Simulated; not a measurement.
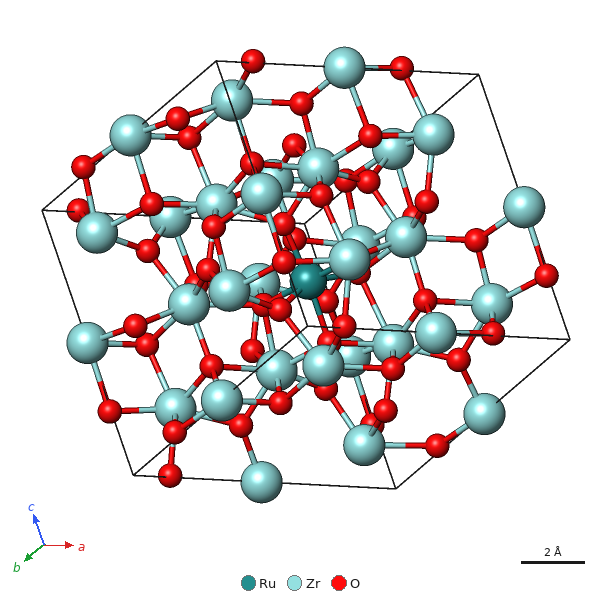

Ball-and-stick representation of a periodic structure, projected from a general direction. One supercell is framed, with atoms on its boundary repeated. The host is ZrO2, in a cell of 48 sites, and the cell is neutral.

### Spot the defect.

Ruthenium on a zirconium site (a substitutional impurity). It is bonded to six O at about 1.9 to 2.1 Å. Not all metal-metal contacts are counted.

Computational set-up: DFT PBE, scalar-relativistic, plane waves, PAW, plane waves up to 420 eV, k-point mesh 2×2×2, Gaussian smearing of 0.01 eV, collinear spins.

### Does the cell have a net magnetic moment?

Yes, 2.0 μB in the cell.

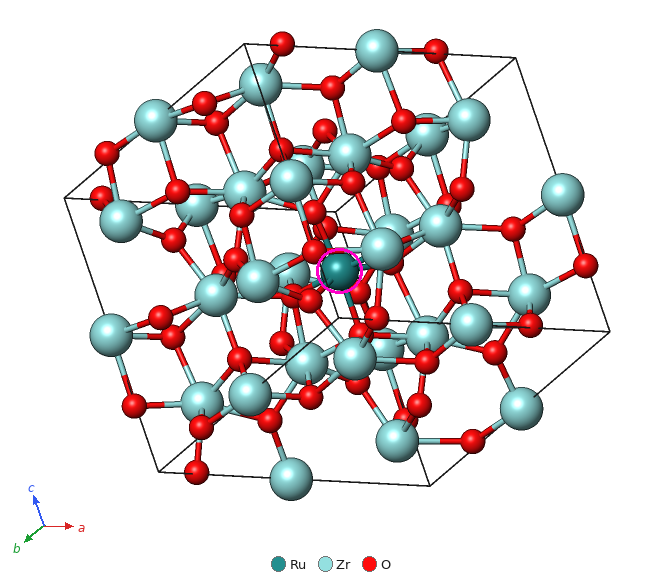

The same cell with a ring at the defect's site.

The atoms were relaxed in the host's cell with DFT PBE, scalar-relativistic, plane waves, PAW.

Cost: a run of the PBE relaxation behind this (48 atoms in its input) took 8.6 min (wall time) on 4 threads of Arm Neoverse V2, with a peak memory of 3 GiB. The machine was shared, so the time is rough. The program was a development build.
